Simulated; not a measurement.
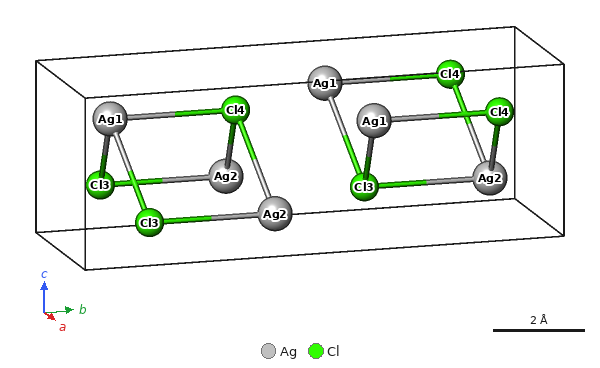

The starting point is a crystal of AgCl (set up in Cmcm). The picture is a ball-and-stick view of the conventional cell (2 times the calculation's cell), seen slightly off an axis. Lengths and directions refer to the drawn axes.

Computed with DFT, PBEsol, PAW with the program's default frozen-core files, scalar-relativistic. Settings: plane-wave cutoff 420 eV; k-point mesh 9 × 9 × 8; occupations fermi dirac; smearing width 0.03 eV; no spin polarisation.

The variant: The cell is strained by +3.0 % along c and none across it (volume +3.0 %), the atoms keeping their fractional coordinates. No relaxation follows.

Input
```yaml
crystal:
  lattice:
    - [1.870909703, -5.5565952358, 0.0]
    - [1.870909703, 5.5565952358, 0.0]
    - [0.0, 0.0, 4.0417584705]
  atoms:
    - { symbol: Ag, position: [0.3965554, 0.6034446, 0.75] }
    - { symbol: Ag, position: [0.6034446, 0.3965554, 0.25] }
    - { symbol: Cl, position: [0.86544873, 0.13455127, 0.25] }
    - { symbol: Cl, position: [0.13455127, 0.86544873, 0.75] }
kpoints:
  mp_grid: { grid: [9, 9, 8] }
scf:
  occupations: { method: fermi_dirac, width: 0.03 }
hamiltonian:
  xc: pbesol
  pseudopotentials: { kind: paw }
output:
  forces: true
  stress: true
  eigenvalues: true
  efg: { contact_densities: true }
```

Launched with:
```bash
dft run input.yaml --threads 1 --pin off --max-ram 6144MiB --backend cpu --events-out ev --progress --plain --runs-dir out
```

> What does the calculation give for the changed structure?

Energy change: +16.4 meV per atom. The pressure goes from −2.9 to −4.3 GPa. The principal stresses (compression positive) are −3.4 GPa along b, −4.4 GPa along a, −5.2 GPa along c. The largest forces, 0.056 eV/Å, act on Cl3 and Cl4; on Cl3 it points along −b. Near-neighbour distances before and after: Ag–Cl 2.733 → 2.776 Å. The space group stays Cmcm (No. 63).

The changed structure in the same view:

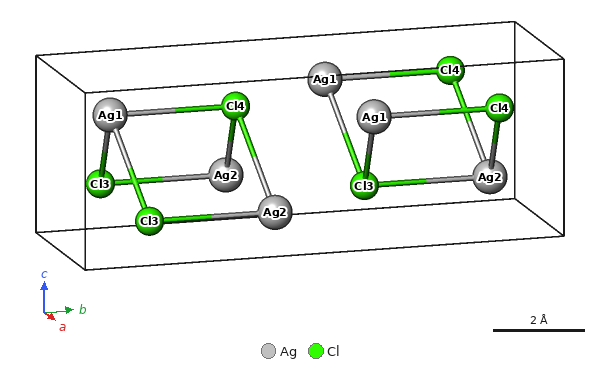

Limits of the set-up: without a dispersion correction the spacing of layers or molecules that only dispersion holds together is unreliable.

Of two timed runs behind this (inputs of 4 atoms), the shorter took 18 s of wall time and the longer 42 s, on one thread of Arm Neoverse V2 or Intel Xeon Platinum 8375C (Ice Lake). The hosts were shared with other jobs. The program was a development build.
